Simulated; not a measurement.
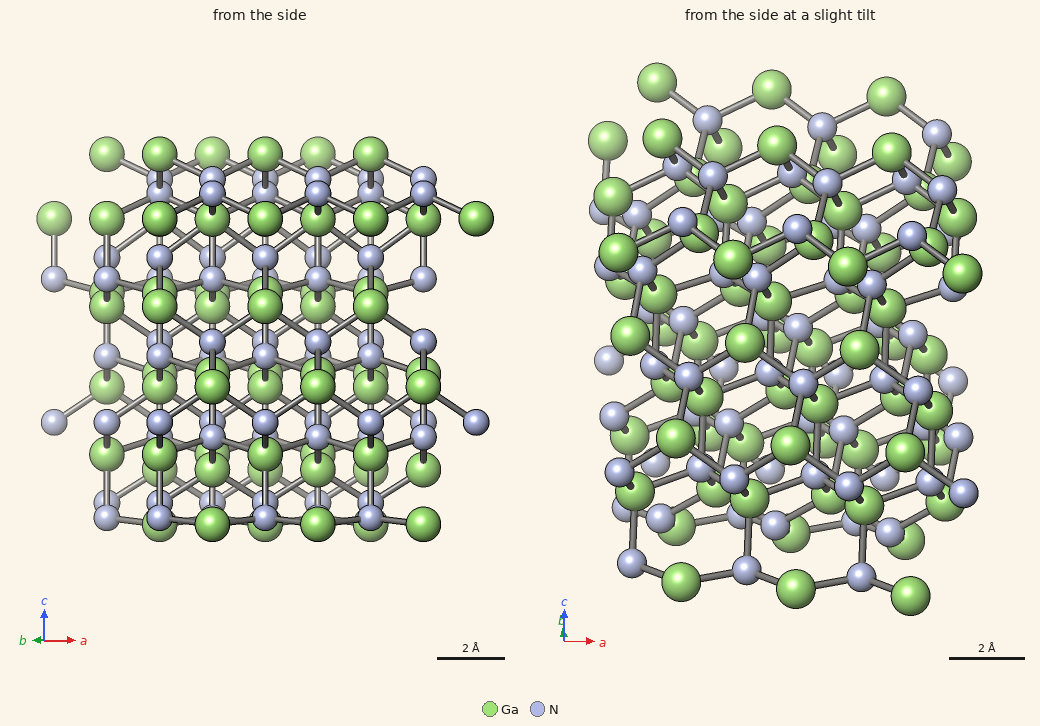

A ball-and-stick picture of a periodic slab, seen from the side and from the side at a slight tilt. The surface normal points up in side views; the vacuum is left out. 3×2 cells are drawn in the plane, with atoms at the edges repeated.

The cell holds 10 Ga, 10 N. The slab was cut from bulk GaN (P6_3mc).

What is exposed at the top and at the bottom?

Answer. The top face ends in Ga, the bottom face in Ga and N. The faces differ, so the slab can carry a dipole.

What is the thickness of the slab?

Answer. About 11 Å from the lowest to the highest atom.

On which plane does the slab lie?

Answer. (1 0 1).

Method: DFT PBEsol, scalar-relativistic, plane waves, PAW; plane-wave cutoff 420 eV, 9×5×1 k-mesh, Gaussian smearing of 0.05 eV, no spin polarisation.

Work functions?

Answer. 3.98 eV at the top and 5.15 eV at the bottom.

The cell started as a structure as deposited in the Crystallography Open Database, from which, or from its relaxed cell, a slab was cut. The atoms were relaxed in a fixed cell with DFT PBEsol, scalar-relativistic, plane waves, PAW.

Cost: the PBEsol relaxation behind this (20 atoms in its input) took 18 min of wall time on 2 threads of Intel Xeon Platinum 8259CL (Skylake/Cascade Lake), with a peak memory of 1.7 GiB. Command: `dft run input.yaml --threads 2 --pin off --max-ram 5120MiB --backend cpu --events-out ev --progress --plain --runs-dir out`. The host was shared, and the program was a development build.
